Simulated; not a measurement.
The coordinates of a crystal:

```
B Ru
1.0
     2.83406    0.00000    0.00000
     0.00000    4.59516    0.00000
     0.00000    0.00000    4.00597
B Ru
4 2
Direct
  0.00000 0.80422 0.36294
  0.00000 0.19578 0.36294
  0.50000 0.30422 0.63706
  0.50000 0.69578 0.63706
  0.00000 0.00000 0.84861
  0.50000 0.50000 0.15139
```

Summarise the structure in words.

Answer. The compound is B₂Ru. The structure has Pmmn (No. 59) symmetry and a primitive orthorhombic lattice. Cell content 4 B, 2 Ru; Z = 2. B is coordinated by four Ru and three B (2.14 to 2.25 Å to Ru, 1.80 to 1.86 Å to B). Ru is linked to eight B at 2.14 to 2.25 Å. Some metal-metal contacts may not be counted. The bonds build a three-dimensional framework.

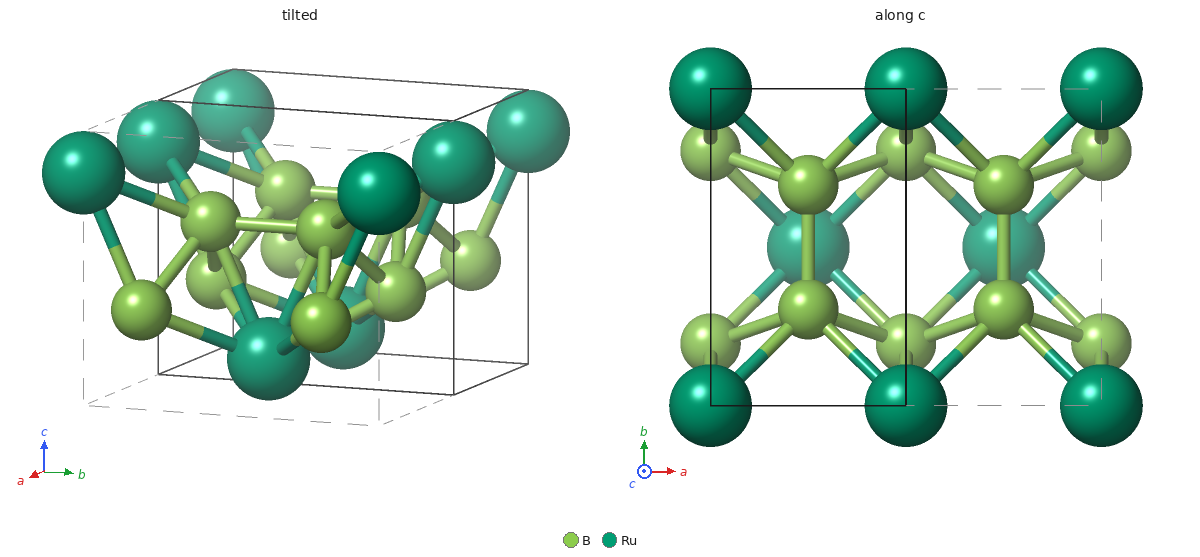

Ball-and-stick representation of a periodic structure, projected slightly off an axis and along the c axis. A block of 2×1×1 cells is shown, with one conventional unit cell in solid outline.

The structure was taken from a structure based on an entry of the Crystallography Open Database. It was relaxed at fixed volume with the program, DFT r2SCAN, scalar-relativistic, plane waves, PAW.

At this level of theory the run's own cell isn't at rest (compressed, at 10 GPa), so its distances can differ from those at equilibrium, the more so the softer the solid.

Time and hardware: a run of the r2SCAN fixed-volume relaxation behind this (6 atoms in its input) took 2.9 min on 2 threads of AMD EPYC (Zen 3), with a peak memory of 0.72 GiB. The command was `dft run input.yaml --threads 2 --pin off --max-ram 5120MiB --backend cpu --events-out ev --progress --plain --runs-dir out`. The host was shared with other jobs. The program was a development build.
